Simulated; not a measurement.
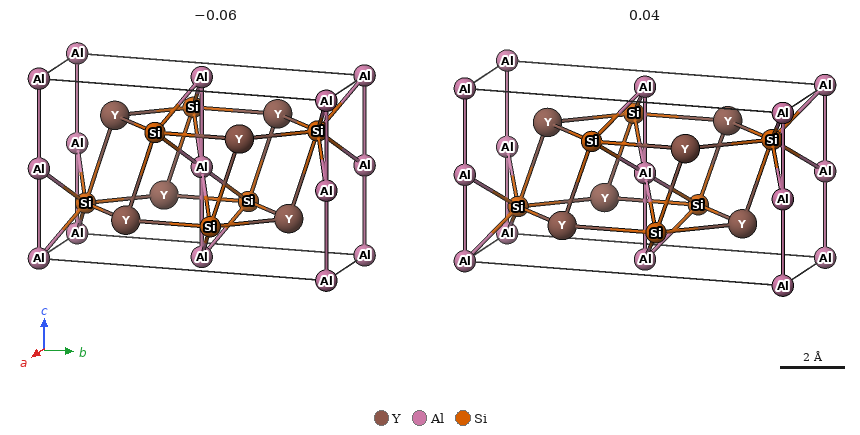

Crystalline YAlSi (set up in Cmcm), under biaxial strain in the a–b plane (c and atoms relaxed), with energies (extrapolated to zero smearing) counted from the relaxed crystal, which is the row at zero. The picture shows the first and the last member. The picture is a ball-and-stick view of the cell of the calculation, seen slightly off an axis.

Computed with an electronic-structure code: DFT PBEsol, scalar-relativistic, plane waves, PAW. Settings: plane-wave cutoff 420 eV; k-point mesh 10 × 4 × 6; occupations gaussian; smearing width 0.1 eV; no spin polarisation; force threshold 0.008 eV/Å.

```json
{"strain": "−0.06", "energy (meV/atom)": "119.98", "a (Å)": "3.738", "b (Å)": "9.586", "c (Å)": "5.826"}
{"strain": "−0.04", "energy (meV/atom)": "49.82", "a (Å)": "3.817", "b (Å)": "9.790", "c (Å)": "5.762"}
{"strain": "−0.02", "energy (meV/atom)": "11.40", "a (Å)": "3.897", "b (Å)": "9.994", "c (Å)": "5.714"}
{"strain": "0.0", "energy (meV/atom)": "0.00", "a (Å)": "3.976", "b (Å)": "10.198", "c (Å)": "5.671"}
{"strain": "0.02", "energy (meV/atom)": "?", "a (Å)": "?", "b (Å)": "?", "c (Å)": "?"}
{"strain": "0.04", "energy (meV/atom)": "40.19", "a (Å)": "4.136", "b (Å)": "10.606", "c (Å)": "5.594"}
```

Fill in the missing row.

A parabola through three neighbouring rows (−0.02, 0.0, 0.04) gives, with Lagrange weights, (−0.3333)(11.40) + (1.0000)(0.00) + (0.3333)(40.19) = 9.60 meV/atom. The calculation gives 10.99 meV/atom (a = 4.056 Å, b = 10.402 Å, c = 5.633 Å). The estimate is 1.39 meV/atom too low. From the first member to the last: Si–Y 2.816 → 3.125 Å, Si–Y 2.721 → 3.003 Å, Al–Y 3.033 → 3.232 Å.

The whole series:

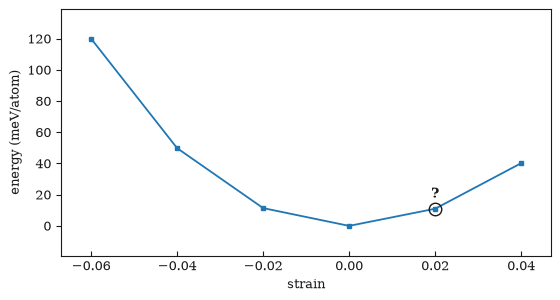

Each member starts from this one structure; whether another phase lies lower wasn't checked.

Wall times with 12 atoms in the input, where recorded: PBEsol single point, 11 s on one thread of AMD EPYC 9R45 (Zen 5); PBEsol cell relaxation (5 runs), 2.9 to 5.1 min each on one thread of Intel Xeon Platinum 8259CL (Skylake/Cascade Lake). Launch command: `dft run input.yaml --threads 1 --pin off --max-ram 2560MiB --backend cpu --events-out ev --progress --plain --runs-dir out`. The times give a sense of scale, and aren't a controlled comparison. The hosts were shared, so the times are rough. The program was a development build.
